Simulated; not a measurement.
**Run report: ZrO, molecular dynamics**

The run: molecular dynamics of ZrO (Fm-3m, 2 atoms in the cell). Method and program: DFT PBE, scalar-relativistic, plane waves, PAW, no spin polarisation.

The structure derives from a Materials Project entry. It belongs to a series of runs on one base structure; here: input drawn at random. Figures and captions count atoms from 1; the log counts them from 0 in places.

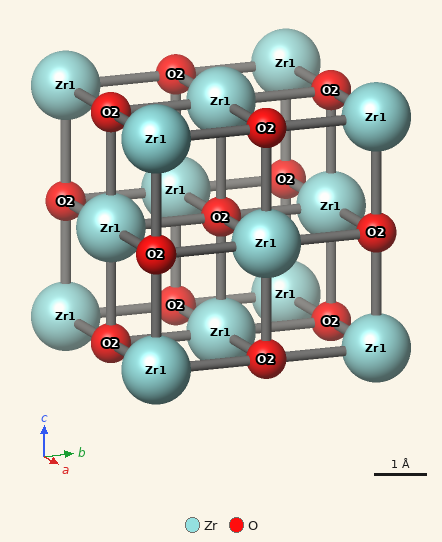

Fig. 1: The structure as given in the input (ball-and-stick view of the cell 4 times as large as that of the calculation, set on its symmetry axes, seen slightly off an axis; atoms are numbered from 1 in the order of the input).

## The input
```yaml
crystal:
  lattice:
    - [0.0, 2.312692, 2.312692]
    - [2.312692, 0.0, 2.312692]
    - [2.312692, 2.312692, 0.0]
  atoms:
    - { symbol: Zr, position: [0.0, 0.0, 0.0] }
    - { symbol: O, position: [0.5, 0.5, 0.5] }
basis:
  ecutwfc: 340
kpoints:
  mp_grid: { grid: [6, 6, 6] }
hamiltonian:
  xc: pbe
scf:
  occupations: { method: gaussian, width: 0.1 }
  max_iter: 30
  convergence: { dr2_threshold: "1e-4 eV" }
output:
  forces: true
  stress: true
  eigenvalues: true
md:
  timestep: 1.0
  n_steps: 3
  ensemble: nvt_nose_hoover
  temperature: 300
  initial_velocities: maxwell_boltzmann
  seed: 66
```

Machine: 1 thread of an x86-64 CPU, shared host.

Launched with:
```bash
dft run input.yaml --threads 1 --pin off --max-ram 1331MiB --backend cpu --events-out ev --progress --plain --runs-dir out
```

## Log
```
Warning: md: disabling space-group detection — thermal motion breaks the input geometry's symmetry, so no spatial operation reduces the k-mesh or symmetrises the density; time reversal is kept, so that k and −k are solved as one point where they differ and the mesh holds both, and exact exchange and, on two spinor components, a DFT+U term hold to it where the run has them: on two components no moment then forms, and a state that bears one, which a typed moment (crystal.atoms[].spin; refused beside efield: under a hybrid functional) reaches, can lie lower, under hf by electronvolts; crystal.symmetry.detect: false (a key that needs symmetry detection or time reversal refuses this as the deck is read) with time_reversal: false beside it drops time reversal too
Warning: basis.ecutwfc = 340 eV is below the records' recommended 420 eV, and the density's cutoff is lower with it unless basis.ecutrho_ratio is high enough to keep the records' density cutoff: compare with a run at a higher cutoff
Warning: scf.convergence.dr2_threshold = 1e-4 eV is looser than this run's default, which is 1e-7 eV or tighter. The error in the forces grows as the threshold's square root, so leave the key out unless less accurate forces are enough
Warning: output.stress: scf.convergence.dr2_threshold = 1e-4 eV is looser than the 2e-10 eV advised for a printed stress (1e-10 eV for each atom of the cell: 2). What an SCF threshold leaves in a stress goes as its square root, and in the free energy as the threshold itself, and one threshold admits the most on a small cell: of the crystals measured, under no hybrid functional and no lock of the moments, on runs that ended without the residual-converged pass, on stresses that held no estimate of that error, the worst erred by over 100 MPa in a component at 1e-7 eV an atom and by under 5 at 1e-10. Set scf.convergence.dr2_threshold to 2e-10 eV or tighter. The threshold is an SCF's pass mark: one that does not reach it within its budget of iterations ends unconverged, or closes short of it on a stop that the run arms, and scf.convergence.dr2_threshold's page says what that costs each kind of run
Engine: dft, x86_64-unknown-linux-gnu
Pseudopotentials: kind: paw
Pseudopotential: Zr, paw, valence charge 12, recommended cutoff 420 eV (normal), Zr.paw
Pseudopotential: O, paw, valence charge 6, recommended cutoff 420 eV (normal), O.paw
Functional definition: PBE
  parameter kappa = 0.804
  parameter beta = 0.06672455060314922
  exchange = pbe_x(kappa = kappa, mu = beta*pi^2/3)
  correlation = pbe_c(beta = beta)
Crystal: 2 atoms, lattice volume = 24.739 Å³
Basis set: ecut = 340 eV, 339 PW (Γ), exchange–correlation on 40×40×40 points (8 copies of the dense FFT grid, shifted against one another)
Bands: 13, of which v1, the nominal top of the filled ones, is band 9 counted from 1 (8 counted from 0)
Symmetry: 1 space group operations
k-points: 112 of 216 (time reversal used)
Non-local potential: Zr, projectors of the file, l = 0: 3, l = 1: 2, l = 2: 2, l = 3: 2
Non-local potential: O, projectors of the file, l = 0: 2, l = 1: 2, l = 2: 1
PAW form: soft (Blöchl's): semilocal exchange-correlation on the pseudo side does not see the compensation charge
PAW one-centre angular grid: Zr, 590 points (default); XC on 64 Gauss nodes
PAW one-centre angular grid: O, 110 points (default); XC on 64 Gauss nodes
Initial density: superposition of atomic densities (neutral atoms: chi_scale 0, normalization atom), corrected by the library's trained network
Initial wavefunctions: pseudopotential atomic-orbital guess
Functional: x = pbe(κ = 0.804, μ = 0.2195149727645171), c = pbe(β = 0.06672455060314922)
SCF iter   1: F=—  HF=-4753.128794 eV  |F-HF|=—  |Δ(HF+E_count)|=         —  Δρ=9.59e-3  dr2=1.47e-2  ethr=1.77e-3  ⟨swp⟩=5.0  Hψ=6900  notcnv=0
preconditioner: auto → none  [metal: Δε(μ)=0.029 eV  Ē_g=18.517 eV  σ=0.100 eV  W_gap=0.16  n_scr=8 (ndim 8)  ℏωp=29.9 eV  f_vac=0.000  D(μ)=2.58/eV (n_scr^D=26)  sad-step TF]
SCF iter   2: F=—  HF=-4753.127452 eV  |F-HF|=—  |Δ(HF+E_count)|=   1.34e-3  Δρ=4.79e-3  dr2=4.35e-3  ethr=8.16e-5  ⟨swp⟩=1.0  Hψ=2352  notcnv=0
SCF iter   3: F=—  HF=-4753.127342 eV  |F-HF|=—  |Δ(HF+E_count)|=   1.10e-4  Δρ=6.89e-4  dr2=9.01e-5  ethr=2.42e-5  ⟨swp⟩=2.0  Hψ=1830  notcnv=0
iter 4 did not close the SCF: its close was put off for the readings that it lacked (scf_convergence_deferred on its scf_iter line)
SCF iter   4: F=-4753.127321 eV  HF=-4753.127323 eV  |F-HF|=1.39e-6  |Δ(HF+E_count)|=   1.91e-5  Δρ=9.38e-5  dr2=2.17e-6  ethr=5.01e-7  ⟨swp⟩=2.1  Hψ=2464  notcnv=0
iter 5 did not close the SCF: its close was put off for the readings that it lacked (scf_convergence_deferred on its scf_iter line)
SCF iter   5: F=-4753.127322 eV  HF=-4753.127322 eV  |F-HF|=1.06e-8  |Δ(HF+E_count)|=   5.67e-7  Δρ=2.14e-5  dr2=3.69e-8  ethr=1.21e-8  ⟨swp⟩=2.1  Hψ=2383  notcnv=0
SCF iter   6: F=-4753.127322 eV  HF=-4753.127322 eV  |F-HF|=1.67e-10  |Δ(HF+E_count)|=   2.86e-8  Δρ=1.82e-6  dr2=2.56e-10  ethr=2.05e-10  ⟨swp⟩=1.1  Hψ=4395  notcnv=0
SCF 1 converged in 6 iterations: F = -4753.127322 eV  dr2 = 2.56e-10
  greatest PAW one-centre occupation: 0.996 electrons in one spin orbital (limit 2), on the Zr atom at site 0 (counted from 0), in its partial waves of l = 0
md step     0: t =     0.00 fs  T =   300.0 K  F+E_penalty+E_count = -4753.12732227 eV  E_kin = 0.038778 eV  conserved = -4753.08854427 eV  P_inst = -3.1530 GPa  (6 SCF iters)
Initial density: handed on by an earlier stage of this run
Initial wavefunctions: those handed on with the density
iter 1 solved again at ethr=1.59e-7 eV; its pass at ethr=3.10e-3 eV (dr2=2.86e-5 eV) is discarded
SCF iter   1: F=—  HF=-4753.127217 eV  |F-HF|=—  |Δ(HF+E_count)|=         —  Δρ=5.98e-4  dr2=2.86e-5  ethr=1.59e-7  ⟨swp⟩=1.6  Hψ=7726  notcnv=0
preconditioner: auto → none  [metal: Δε(μ)=0.029 eV  Ē_g=18.546 eV  σ=0.100 eV  W_gap=0.16  n_scr=8 (ndim 8)  ℏωp=29.9 eV  f_vac=0.000  D(μ)=2.56/eV (n_scr^D=26)]
iter 2 did not close the SCF: its close was put off for the readings that it lacked (scf_convergence_deferred on its scf_iter line)
SCF iter   2: F=-4753.127150 eV  HF=-4753.127149 eV  |F-HF|=7.89e-7  |Δ(HF+E_count)|=   6.77e-5  Δρ=2.61e-4  dr2=5.51e-6  ethr=1.59e-7  ⟨swp⟩=1.0  Hψ=1456  notcnv=0
iter 3 did not close the SCF: its close was put off for the readings that it lacked (scf_convergence_deferred on its scf_iter line)
SCF iter   3: F=-4753.127150 eV  HF=-4753.127150 eV  |F-HF|=1.91e-8  |Δ(HF+E_count)|=   1.02e-6  Δρ=1.92e-5  dr2=2.16e-8  ethr=3.06e-8  ⟨swp⟩=2.0  Hψ=2179  notcnv=0
iter 4 did not close the SCF: its close was put off for the readings that it lacked (scf_convergence_deferred on its scf_iter line)
SCF iter   4: F=-4753.127150 eV  HF=-4753.127150 eV  |F-HF|=4.11e-10  |Δ(HF+E_count)|=   2.10e-8  Δρ=3.71e-6  dr2=8.34e-10  ethr=1.20e-10  ⟨swp⟩=2.6  Hψ=2345  notcnv=0
iter 5 did not close the SCF: its close was put off for the readings that it lacked (scf_convergence_deferred on its scf_iter line)
SCF iter   5: F=-4753.127150 eV  HF=-4753.127150 eV  |F-HF|=2.91e-11  |Δ(HF+E_count)|=  5.26e-10  Δρ=4.74e-7  dr2=4.06e-11  ethr=4.63e-12  ⟨swp⟩=2.8  Hψ=2291  notcnv=0
SCF iter   6: F=-4753.127150 eV  HF=-4753.127150 eV  |F-HF|=1.82e-12  |Δ(HF+E_count)|=  1.09e-11  Δρ=7.36e-8  dr2=3.21e-13  ethr=1.00e-12  ⟨swp⟩=1.0  Hψ=3556  notcnv=0
SCF 2 converged in 6 iterations: F = -4753.127150 eV  dr2 = 3.21e-13
md step     1: t =     1.00 fs  T =   298.7 K  F+E_penalty+E_count = -4753.12715043 eV  E_kin = 0.038606 eV  conserved = -4753.08854405 eV  P_inst = -3.1491 GPa  (6 SCF iters)
iter 1 solved again at ethr=1.58e-7 eV; its pass at ethr=3.10e-3 eV (dr2=2.84e-5 eV) is discarded
SCF iter   1: F=—  HF=-4753.126705 eV  |F-HF|=—  |Δ(HF+E_count)|=         —  Δρ=5.96e-4  dr2=2.83e-5  ethr=1.58e-7  ⟨swp⟩=1.6  Hψ=7707  notcnv=0
preconditioner: auto → none  [metal: Δε(μ)=0.025 eV  Ē_g=18.546 eV  σ=0.100 eV  W_gap=0.14  n_scr=8 (ndim 8)  ℏωp=29.9 eV  f_vac=0.000  D(μ)=2.55/eV (n_scr^D=26)]
iter 2 did not close the SCF: its close was put off for the readings that it lacked (scf_convergence_deferred on its scf_iter line)
SCF iter   2: F=-4753.126638 eV  HF=-4753.126637 eV  |F-HF|=7.83e-7  |Δ(HF+E_count)|=   6.73e-5  Δρ=2.60e-4  dr2=5.47e-6  ethr=1.57e-7  ⟨swp⟩=1.0  Hψ=1456  notcnv=0
iter 3 did not close the SCF: its close was put off for the readings that it lacked (scf_convergence_deferred on its scf_iter line)
SCF iter   3: F=-4753.126638 eV  HF=-4753.126638 eV  |F-HF|=1.87e-8  |Δ(HF+E_count)|=   1.02e-6  Δρ=1.91e-5  dr2=2.13e-8  ethr=3.04e-8  ⟨swp⟩=2.0  Hψ=2179  notcnv=0
iter 4 did not close the SCF: its close was put off for the readings that it lacked (scf_convergence_deferred on its scf_iter line)
SCF iter   4: F=-4753.126638 eV  HF=-4753.126638 eV  |F-HF|=4.08e-10  |Δ(HF+E_count)|=   2.06e-8  Δρ=3.71e-6  dr2=8.34e-10  ethr=1.18e-10  ⟨swp⟩=2.6  Hψ=2345  notcnv=0
iter 5 did not close the SCF: its close was put off for the readings that it lacked (scf_convergence_deferred on its scf_iter line)
SCF iter   5: F=-4753.126638 eV  HF=-4753.126638 eV  |F-HF|=2.82e-11  |Δ(HF+E_count)|=  5.23e-10  Δρ=4.73e-7  dr2=3.98e-11  ethr=4.63e-12  ⟨swp⟩=2.8  Hψ=2312  notcnv=0
SCF iter   6: F=-4753.126638 eV  HF=-4753.126638 eV  |F-HF|=1.82e-12  |Δ(HF+E_count)|=  1.27e-11  Δρ=7.29e-8  dr2=3.18e-13  ethr=1.00e-12  ⟨swp⟩=1.1  Hψ=3573  notcnv=0
SCF 3 converged in 6 iterations: F = -4753.126638 eV  dr2 = 3.18e-13
md step     2: t =     2.00 fs  T =   294.7 K  F+E_penalty+E_count = -4753.12663831 eV  E_kin = 0.038095 eV  conserved = -4753.08854340 eV  P_inst = -3.1375 GPa  (6 SCF iters)
iter 1 solved again at ethr=1.55e-7 eV; its pass at ethr=3.10e-3 eV (dr2=2.80e-5 eV) is discarded
SCF iter   1: F=—  HF=-4753.125861 eV  |F-HF|=—  |Δ(HF+E_count)|=         —  Δρ=5.91e-4  dr2=2.79e-5  ethr=1.55e-7  ⟨swp⟩=1.6  Hψ=7695  notcnv=0
preconditioner: auto → none  [metal: Δε(μ)=0.003 eV  Ē_g=18.521 eV  σ=0.100 eV  W_gap=0.01  n_scr=8 (ndim 8)  ℏωp=29.9 eV  f_vac=0.000  D(μ)=2.54/eV (n_scr^D=26)]
iter 2 did not close the SCF: its close was put off for the readings that it lacked (scf_convergence_deferred on its scf_iter line)
SCF iter   2: F=-4753.125796 eV  HF=-4753.125795 eV  |F-HF|=7.67e-7  |Δ(HF+E_count)|=   6.66e-5  Δρ=2.58e-4  dr2=5.39e-6  ethr=1.55e-7  ⟨swp⟩=1.0  Hψ=1456  notcnv=0
iter 3 did not close the SCF: its close was put off for the readings that it lacked (scf_convergence_deferred on its scf_iter line)
SCF iter   3: F=-4753.125796 eV  HF=-4753.125796 eV  |F-HF|=1.83e-8  |Δ(HF+E_count)|=   9.99e-7  Δρ=1.88e-5  dr2=2.08e-8  ethr=2.99e-8  ⟨swp⟩=2.0  Hψ=2193  notcnv=0
iter 4 did not close the SCF: its close was put off for the readings that it lacked (scf_convergence_deferred on its scf_iter line)
SCF iter   4: F=-4753.125796 eV  HF=-4753.125796 eV  |F-HF|=4.07e-10  |Δ(HF+E_count)|=   2.02e-8  Δρ=3.69e-6  dr2=8.26e-10  ethr=1.15e-10  ⟨swp⟩=2.6  Hψ=2336  notcnv=0
iter 5 did not close the SCF: its close was put off for the readings that it lacked (scf_convergence_deferred on its scf_iter line)
SCF iter   5: F=-4753.125796 eV  HF=-4753.125796 eV  |F-HF|=2.91e-11  |Δ(HF+E_count)|=  5.20e-10  Δρ=4.73e-7  dr2=3.88e-11  ethr=4.59e-12  ⟨swp⟩=2.8  Hψ=2316  notcnv=0
SCF iter   6: F=-4753.125796 eV  HF=-4753.125796 eV  |F-HF|=9.09e-13  |Δ(HF+E_count)|=  1.46e-11  Δρ=7.22e-8  dr2=3.16e-13  ethr=1.00e-12  ⟨swp⟩=1.0  Hψ=3490  notcnv=0
SCF 4 converged in 6 iterations: F = -4753.125796 eV  dr2 = 3.16e-13
md step     3: t =     3.00 fs  T =   288.2 K  F+E_penalty+E_count = -4753.12579593 eV  E_kin = 0.037254 eV  conserved = -4753.08854233 eV  P_inst = -3.1184 GPa  (6 SCF iters)
```

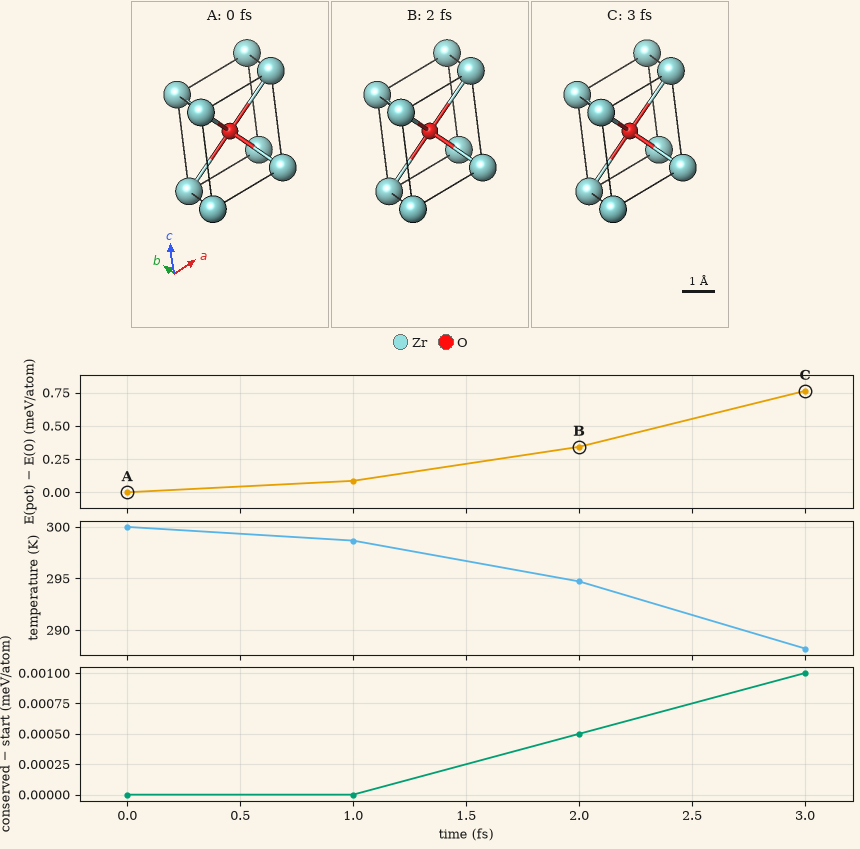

Fig. 2: Frames of the molecular dynamics (ball-and-stick, reduced simulation cell, seen slightly off an axis) above the curves, on which the letters mark them. The trajectory kept here has 4 frames over 3 fs. The temperature starts at 300 K, ranges from 288 to 300 K and averages 291 K over the second half. The potential energy ends 0.8 meV/atom above its first value. The conserved quantity stays within 0.001 meV/atom. With the common drift removed, the root-mean-square displacement is 0.01 Å.

```
SCF converged after 6 iterations
Free energy (F): -4753.125796 eV
Harris-Foulkes:  -4753.125796 eV  (|F-HF|=9.09e-13)
Internal energy: -4753.113078 eV  (E = F + TS)
E sigma→0 (E₀):  -4753.119437 eV
Entropy (-TS):   -0.012718 eV (-6.359 meV/atom)
Fermi energy:    17.788593 eV
--- Per-component energies (eV) ---
  E_band       = -36.103448
  E_kinetic    = 513.434858
  E_local      = -757.760581  (includes V_loc(G=0)·N_el)
  E_nonlocal   = 126.643583
  E_hartree    = 242.346424
  E_xc         = -237.279526
  E_vxc        = -287.702411  (∫ρ·V_xc dr)
  E_paw        = -3111.668547  (= ΣΔE_a)
  E_vpaw       = -115.416323  (= ΣTr[D̂ρ^β])
  E_aug_tail   = 0.004576  (compensation charges beyond the density's cutoff)
  E_ewald      = -1528.833866
  E_smearing   = -0.012718  (= −TS)
  E_closure    = 0.000000  (closes the sum)
  Σ components = -4753.125796   (vs F -4753.125796, Δ=0.00e0)
--- Forces (eV/Å), atoms counted from 1 ---
  atom   1  Zr     0.10963266     0.00646953     0.08331913
  atom   2  O     -0.10963242    -0.00646952    -0.08331895
  max |Σ_I F_I| component: 2.42e-7 eV/Å
--- Stress (GPa, compression-positive) ---
       -3.426987      -0.004892      -0.062852
       -0.004892      -3.454609      -0.003725
       -0.062852      -0.003725      -3.438590
  P = ⅓ Tr σ = -3.4401 GPa (-34.401 kbar)
--- Band table (eV; the first three rows and the last of 112) ---
  k-point 0: bands = ["-32.2726", "-9.9393", "-9.9390", "-9.9389", "-3.7600", "12.0120", "12.0125", "12.0127", "16.9256", "16.9296", "16.9301", "17.0735", "18.9346"]
  k-point 1: bands = ["-32.2405", "-10.2935", "-9.9605", "-9.9603", "-3.3768", "10.9006", "11.4059", "11.4102", "17.0159", "17.5387", "17.5412", "18.4244", "19.9866"]
  k-point 2: bands = ["-32.1756", "-10.9098", "-10.0026", "-10.0025", "-2.6963", "9.3224", "10.4819", "10.4839", "17.7871", "18.9910", "18.9926", "20.5548", "22.0409"]
  k-point 111: bands = ["-32.1427", "-11.1848", "-10.0234", "-10.0233", "-2.3838", "8.6762", "10.1122", "10.1129", "18.6435", "19.9249", "19.9263", "21.2351", "23.2953"]
--- MD trajectory: 3 steps, t = 0.0 → 3.0 fs ---
  final state: T = 288.2 K   F+E_penalty+E_count = -4753.12579593 eV   E_kin = 0.037254 eV
  conserved energy: peak-to-peak 1.933e-6 eV (9.664e-7 eV/atom) over 3.0 fs
```

## File md.tsv
```
# step	time_fs	lagrangian_ev	e_kin_ev	conserved_ev	temperature_k	n_scf	instantaneous_pressure_gpa	pulay_correction_pressure_gpa	volume_ang3	basis_selection	selection_volumetric_strain	selection_max_deviatoric_strain	pulay_correction_read	pulay_correction_kernel_widenings	a_ang	b_ang	c_ang	alpha_deg	beta_deg	gamma_deg	quantum_kinetic_energy_ev	gyration_radius_ang	target_temperature_k	e_deformation_potential
0	0.000000	-4.7531273223e3	3.8777999680e-2	-4.7530885443e3	300.0000	6	-3.1529935042e0	6.0214462511e0	nan	nan	nan	nan	nan	nan	nan	nan	nan	nan	nan	nan	nan	nan	nan	0.0000000000e0
1	1.000000	-4.7531271504e3	3.8606391088e-2	-4.7530885440e3	298.6724	6	-3.1490907808e0	6.0217486868e0	nan	nan	nan	nan	nan	nan	nan	nan	nan	nan	nan	nan	nan	nan	nan	0.0000000000e0
2	2.000000	-4.7531266383e3	3.8094965774e-2	-4.7530885434e3	294.7158	6	-3.1374902734e0	6.0226477659e0	nan	nan	nan	nan	nan	nan	nan	nan	nan	nan	nan	nan	nan	nan	nan	0.0000000000e0
3	3.000000	-4.7531257959e3	3.7253833755e-2	-4.7530885423e3	288.2085	6	-3.1183724399e0	6.0241238882e0	nan	nan	nan	nan	nan	nan	nan	nan	nan	nan	nan	nan	nan	nan	nan	0.0000000000e0
```

## Trajectory as extended XYZ (Å, eV, eV/Å), 4 frames, from step=0 to step=3
```
2
Lattice="0.0000 2.3127 2.3127 2.3127 0.0000 2.3127 2.3127 2.3127 0.0000" Properties=species:S:1:pos:R:3:forces:R:3 step=0 time_fs=0.0 energy=-4753.12732 temperature=300.0 pressure_GPa=-3.15
Zr    0.0000    0.0000    0.0000    0.0000   0.0000   0.0000
O     2.3127    2.3127    2.3127    0.0000   0.0000   0.0000
2
Lattice="0.0000 2.3127 2.3127 2.3127 0.0000 2.3127 2.3127 2.3127 0.0000" Properties=species:S:1:pos:R:3:forces:R:3 step=1 time_fs=1.0 energy=-4753.12715 temperature=298.7 pressure_GPa=-3.15
Zr   -0.0009   -0.0001   -0.0007    0.0368   0.0022   0.0280
O     2.3177    2.3130    2.3165   -0.0368  -0.0022  -0.0280
2
Lattice="0.0000 2.3127 2.3127 2.3127 0.0000 2.3127 2.3127 2.3127 0.0000" Properties=species:S:1:pos:R:3:forces:R:3 step=2 time_fs=2.0 energy=-4753.12664 temperature=294.7 pressure_GPa=-3.14
Zr   -0.0018   -0.0001   -0.0013    0.0735   0.0043   0.0559
O     2.3227    2.3133    2.3203   -0.0735  -0.0043  -0.0559
2
Lattice="0.0000 2.3127 2.3127 2.3127 0.0000 2.3127 2.3127 2.3127 0.0000" Properties=species:S:1:pos:R:3:forces:R:3 step=3 time_fs=3.0 energy=-4753.12580 temperature=288.2 pressure_GPa=-3.12
Zr   -0.0026   -0.0002   -0.0020    0.1096   0.0065   0.0833
O     2.3276    2.3136    2.3241   -0.1096  -0.0065  -0.0833
```

## Results in brief

```csv
quantity,value
outcome,finished
mean temperature over the second half,291 K
trajectory,"3 steps, 3 fs"
ensemble,nvt_nose_hoover
temperature in the input,300 K
time step,1.0 fs
space group of the start (tolerance 0.01 Å),Fm-3m (225)
electrons treated,18
potential energy (free energy of the electrons) (last step),−4753.1258 eV
Fermi energy (last step),17.789 eV
gap on the k-point mesh (last step),none (metallic)
pressure (without the kinetic term) (last step),−3.44 GPa
largest force (length of the vector) (last step),0.138 eV/Å
wall time,24 s
peak memory,0.34 GiB
```

Warnings of the run: the cutoff is below the recommended one; the SCF threshold is loose for the printed forces; the SCF threshold is looser than advised for the printed stress. So short a trajectory is not equilibrated.
